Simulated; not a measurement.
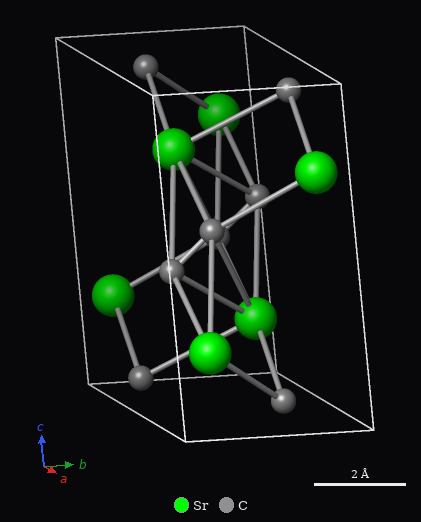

View slightly off an axis, drawn as a ball-and-stick model. The box is the conventional unit cell; atoms on or close to its faces, edges and corners are drawn wherever they repeat.

Counted as bonded: C–C up to 1.76 Å, C–Sr up to 3.44 Å (cut-off distances).

Q: What composition does the cell have?

A: SrC2. The cell holds 4 Sr, 8 C, counting shared atoms by their share.

Q: Give the crystal system and centring.

A: Base-centred monoclinic.

Q: Identify the space group.

A: C2/c (No. 15), with Sr on 4e and C on 8f.

Q: What extended units do the bonds make?

A: The bonds build a three-dimensional framework.

The model was built from a structure listed in the Materials Project. Earlier steps of the study, as a rule a relaxation of our own, may have changed the cell and positions, so they can lie some per cent off the listed ones. A calculation with the program used it as input.

Time and hardware: the PBEsol phonon run behind this took 82 s (wall time) on 4 threads of Arm Neoverse V1, with a peak memory of 1.1 GiB. The host was shared with other jobs. The program was a development build.
